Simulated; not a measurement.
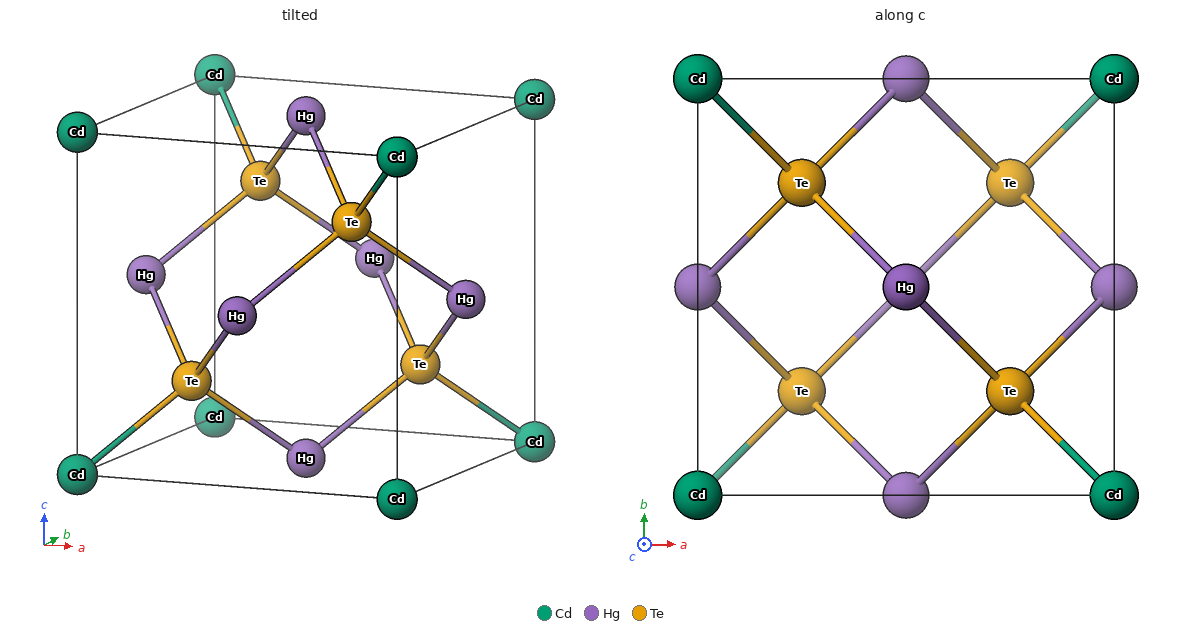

Drawn in the ball-and-stick manner and seen slightly off an axis and along the c axis. The parallelepiped is the conventional unit cell. Cell: a = 6.571 Å, b = 6.571 Å, c = 6.571 Å, α = 90.00°, β = 90.00°, γ = 90.00°.

The material is CdHg$_{3}$Te$_{4}$. The symmetry is that of P-43m (No. 215), on a primitive cubic lattice. Content of the cell: 1 Cd, 3 Hg, 4 Te (Z = 1). Cd is coordinated by four Te in a tetrahedral arrangement at about 2.8 Å. Hg is coordinated by four Te in a tetrahedral arrangement at about 2.8 Å. Te is linked to three Hg and one Cd in a tetrahedral arrangement (about 2.8 Å to Hg, 2.8 Å to Cd). The bonds build a three-dimensional framework.

The starting point was a structure listed in the Materials Project. Earlier steps of the study may have refined or changed the cell and positions. It was the input of a calculation with the program.

Run time: the PBEsol single point behind this (8 atoms in its input) took 8.3 s of wall time on one thread of Intel Xeon 6975P-C (Granite Rapids), with a peak memory of 0.62 GiB. The host was shared, and the program was a development build.
